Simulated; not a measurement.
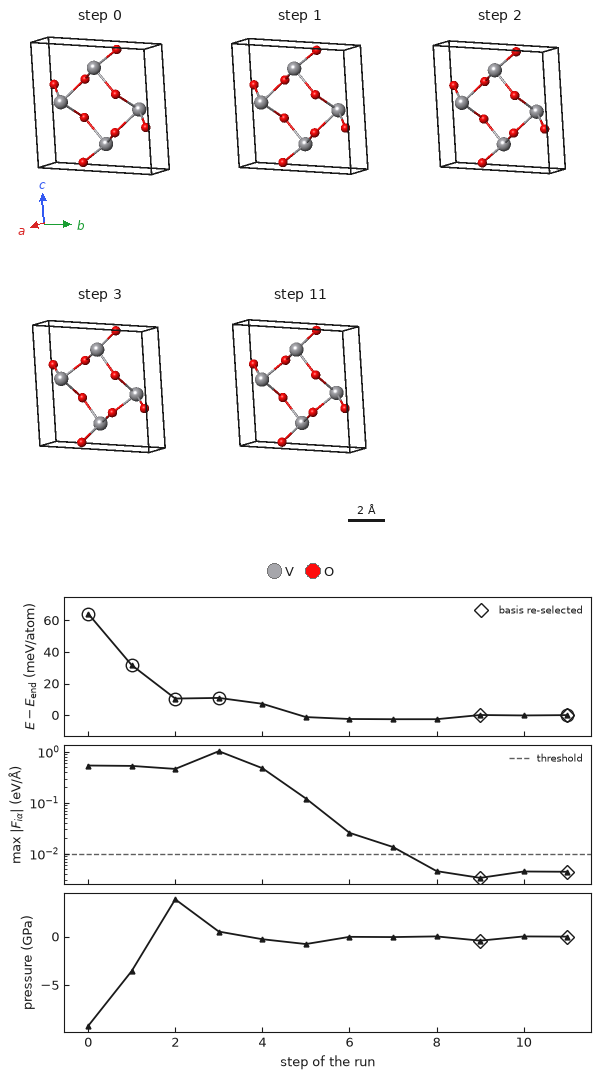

Frames of a relaxation of a crystal of VO$_{2}$ (set up in P-1), marked on the history of the run. A ball-and-stick model of the cell of the calculation, seen slightly off an axis.

The run lets cell and atoms move.

Theory: Kohn-Sham DFT of a periodic cell, PBE with D3(BJ), built-in PAW.

Input
```yaml
crystal:
  lattice:
    - [2.9329758316, 0.0, 0.0]
    - [1.1360450753, 7.2714389683, 0.0]
    - [1.2852847773, -0.0014234636, 7.3028941829]
  atoms:
    - { symbol: V, position: [0.332901, 0.818868, 0.481425], spin: 2.0 }
    - { symbol: V, position: [0.826388, 0.518521, 0.819471], spin: 2.0 }
    - { symbol: V, position: [0.173612, 0.481479, 0.180529], spin: 2.0 }
    - { symbol: V, position: [0.667099, 0.181132, 0.518575], spin: 2.0 }
    - { symbol: O, position: [0.214812, 0.63417, 0.94617] }
    - { symbol: O, position: [0.824, 0.946111, 0.366333] }
    - { symbol: O, position: [0.785188, 0.36583, 0.05383] }
    - { symbol: O, position: [0.176, 0.053889, 0.633667] }
    - { symbol: O, position: [0.130016, 0.296224, 0.380501] }
    - { symbol: O, position: [0.518604, 0.621017, 0.293706] }
    - { symbol: O, position: [0.481396, 0.378983, 0.706294] }
    - { symbol: O, position: [0.869984, 0.703776, 0.619499] }
hamiltonian:
  xc: pbe
  pseudopotentials: { kind: paw }
  dispersion: d3bj
magnetization:
  spin_polarized: true
kpoints:
  mp_grid: { grid: [9, 4, 4] }
scf:
  occupations: { method: fermi_dirac, width: 0.05 }
output:
  forces: true
  stress: true
relax:
  f_tol: 0.01
  max_steps: 40
  cell: { stress_tol: 0.05 }
```

Command:
```bash
dft run input.yaml --threads 2 --pin off --max-ram 5120MiB --backend cpu --events-out ev --progress --plain --runs-dir out
```

### What happens along the run?

The largest moves relative to the cell, 0.17 Å, are those of V atoms. By element the largest moves are V 0.17 Å, O 0.12 Å. Cell: a 2.933 → 2.831 Å (−3.5 %), b 7.360 → 7.223 Å (−1.9 %), c 7.415 → 7.222 Å (−2.6 %), α 88.5° → 87.8°, β 80.0° → 78.7°, γ 81.1° → 78.7°. Volume −8.8 %. Near-neighbour distances that change, for instance: O–V 1.989 → 1.826 Å, O–V 1.854 → 1.971 Å, O–V 2.085 → 1.971 Å, V–V 2.933 → 2.831 Å. Bond angles that change, for instance: O–V–O 169.2° → 179.9°, O–V–O 170.0° → 179.9°, O–V–O 91.0° → 99.4°. The space group (tolerance 0.01 Å) goes from P-1 (No. 2) to I4/m (No. 87). After 9 accepted moves (11 points after the start) the energy has fallen by 64.2 meV per atom. The largest force component goes from 0.54 to 0.0044 eV/Å. The pressure goes from −9.22 to −0.01 GPa. The SCF was repeated twice at an unchanged geometry on a basis and grid sized afresh for the cell, which shifted the energy by 2.7 meV per atom at most. The run took 6.4 min on 2 threads of Intel(R) Xeon(R) 6975P-C (Granite Rapids) (shared host), peak memory 1.3 GiB. Energy changes below include the shifts from bases selected anew. From step 0 to 1: O atoms move most (0.03 Å), volume −4.5 %, energy −32.6 meV per atom. From step 1 to 2: O atoms move most (0.06 Å), volume −5.7 %, energy −21.2 meV per atom. From step 2 to 3: V atoms move most (0.19 Å), volume +1.6 %, energy +0.4 meV per atom. From step 3 to 11: V atoms move most (0.08 Å), volume −0.4 %, energy −10.9 meV per atom.
